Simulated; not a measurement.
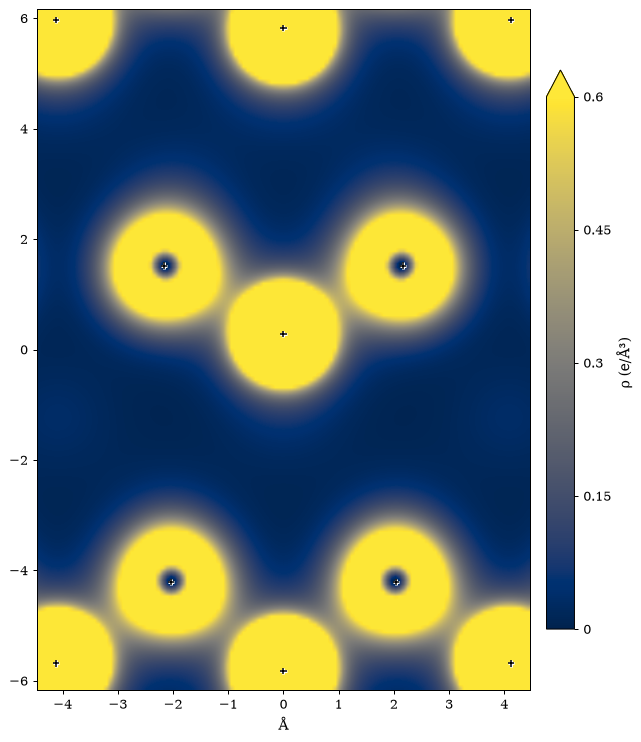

The valence electron density on a plane through atoms (crosses mark nuclei in the plane).

Computed with DFT PBEsol, scalar-relativistic, plane waves, PAW.

Candidates:
A. BaP₂Rh₂, a = 3.91 Å, b = 3.91 Å, c = 12.55 Å, α = 90.00°, β = 90.00°, γ = 90.00°. Space group I4/mmm; a structure from a database of computed crystals, not necessarily the ambient phase; computed without spin polarisation.
B. Cd₇S₈ (cell charge −2, with a compensating background) (cell with a defect), a = 8.24 Å, b = 8.24 Å, c = 8.24 Å, α = 60.00°, β = 60.00°, γ = 60.00°. 

Q: Which candidate gave the map?

A: Candidate B: Cd₇S₈ on the (101̄) plane of the calculation cell, which holds Cd and S. Cd–S (2.50 Å): the density is about 0.46 e/Å³ at the midpoint. Cd–S (2.54 Å): the density is about 0.42 e/Å³ at the midpoint.

Cost: of two timed runs behind this, the shorter took 46 s of wall time and the longer 92 s, on 2 to 4 threads of Intel Xeon Platinum 8375C (Ice Lake) or Intel Xeon Platinum 8488C (Sapphire Rapids). Shared hosts; development build.
